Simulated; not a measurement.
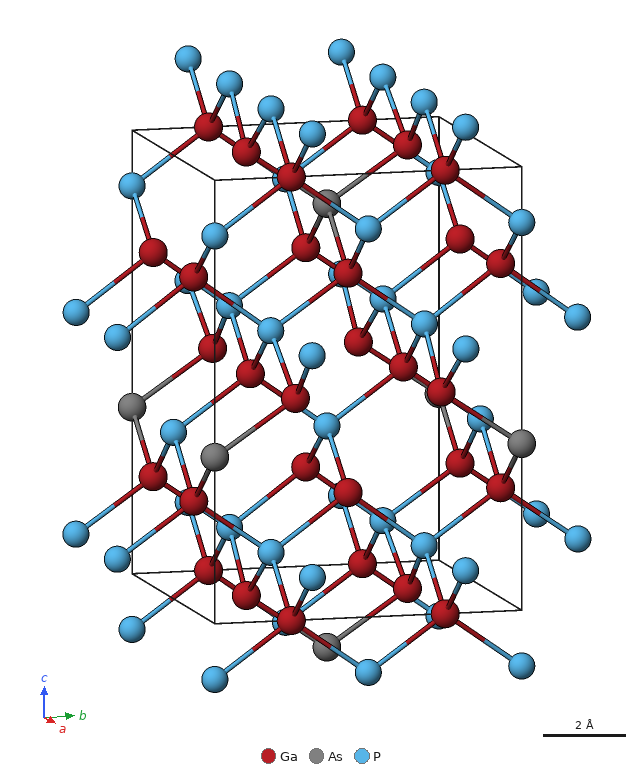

The image is a ball-and-stick drawing of a crystal, viewed slightly off an axis. The outline marks the conventional unit cell. A few atoms beyond the faces are included.

Pairs joined by sticks: As–Ga up to 3.08 Å, Ga–P up to 2.98 Å (cut-off distances).

The composition is Ga8AsP6.

### Describe the environment of the P atoms.

Four Ga in a tetrahedral arrangement at about 2.4 Å.

### How many neighbours does As have, and of what kind?

Four Ga in a tetrahedral arrangement at about 2.4 Å.

### What extended units do the bonds make?

The bonds build a three-dimensional framework.

The initial geometry was a structure listed in the Materials Project, repeated into a supercell with a point defect put in. Later steps of the study changed the cell or its atoms. The program was used for an electronic-structure calculation on it.

Timing: a run of the PBE path search behind this (15 atoms in its input) needed 9.1 min on 4 threads of Arm Neoverse V1, with a peak memory of 2 GiB. The host was shared, and the program was a development build.
